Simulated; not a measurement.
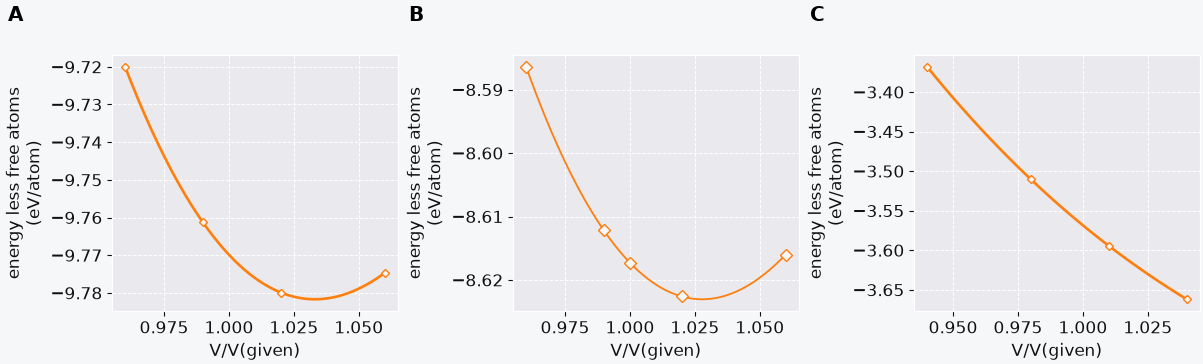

Each panel shows the energy less free atoms against V/V(given) for one of these solids: Sb, I4/mmm (No. 139), 22.5 Å³/atom; TaN, P6/mmm (No. 191), 11.3 Å³/atom; TiO₂, I4_1/amd (No. 141), 11.4 Å³/atom.

How it was computed, with an electronic-structure code: periodic Kohn-Sham DFT of a crystal at fixed atoms, scaled to the stated factor times the given cell; pressure positive in compression, energy less spherical unpolarised free atoms. Level: PBE.

Match the panels to the solids.

A is TaN (energy less free atoms from −9.7799 eV/atom to −9.7200 eV/atom); B is TiO₂ (energy less free atoms from −8.6226 eV/atom to −8.5864 eV/atom, V0 11.67 Å³/atom, B0 207 GPa); C is Sb (energy less free atoms from −3.6620 eV/atom to −3.3681 eV/atom).

For Sb, limits of the calculation: no spin-orbit coupling on heavy atoms; the volumes run don't bracket the minimum of the energy, so any equilibrium value is extrapolated; the atomic fractions, and in a volume scan the shape, are frozen while scaling, which makes layered, chain and framework solids too stiff.

For TaN, limits of the calculation: no spin-orbit coupling on heavy atoms; the atomic fractions, and in a volume scan the shape, are frozen while scaling, which makes layered, chain and framework solids too stiff.

For TiO₂, limits of the calculation: the atomic fractions, and in a volume scan the shape, are frozen while scaling, which makes layered, chain and framework solids too stiff.

Timing: 13 timed runs behind this took 34 s to 3.2 min of wall time each (median 96 s), on 1 to 2 threads of various Arm Neoverse and Intel Xeon processors. Launch command of the longest: `dft run input.yaml --threads 2 --pin off --max-ram 6144MiB --backend cpu --events-out ev --progress --plain --runs-dir out`. The hosts were shared with other jobs. The program was a development build.
